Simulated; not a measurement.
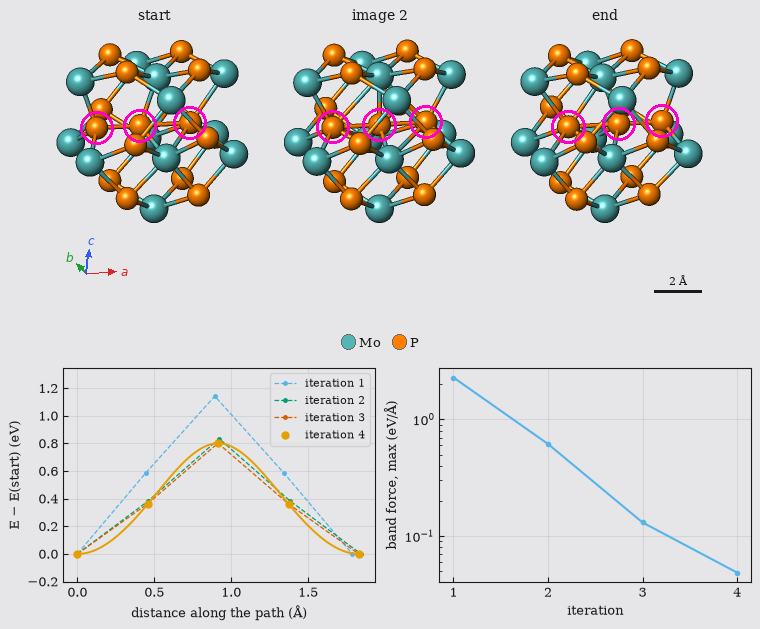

A search for the minimum-energy path of a defect cell of composition Mo8P9 (17 atoms in the cell) by the nudged elastic band. Images are numbered from 0 (start) to 4 (end). The plot follows the band through its iterations. The picture is a ball-and-stick view of the atoms within 4.2 Å of the middle of the path, seen slightly off an axis. The atoms that move most are ringed. Bonds to atoms that aren't drawn are left out.

Level of theory: DFT PBE, scalar-relativistic, plane waves, PAW. Run with plane-wave cutoff 420 eV; k-point mesh 4 × 4 × 4; Gaussian smearing 0.1 eV; 3 movable images; climbing image.

**Judge this run.**

The run is converged, with reservations. The band converged in 4 iterations. The largest component of the band force went from 2.3 to 0.049 eV/Å. The climbing image converged on the top of the path. Its curvatures weren't checked. The first iteration put the highest image at 1.14 eV. The two ends have the same energy, and the highest point, image 2, lies 0.80 eV above the start.

Limits of the set-up: the periodic images lie only 6.4 Å apart, so the values are limited by the cell's size.

The PBE path search behind this (17 atoms in its input) took 8.4 min of wall time on 4 threads of Intel Xeon at 2.5 GHz (Skylake/Cascade Lake), with a peak memory of 2.5 GiB. Launch command: `dft run input.yaml --threads 4 --pin off --max-ram 10240MiB --backend cpu --events-out ev --progress --plain --runs-dir out`. The host was shared, so the time is rough. The program was a development build.
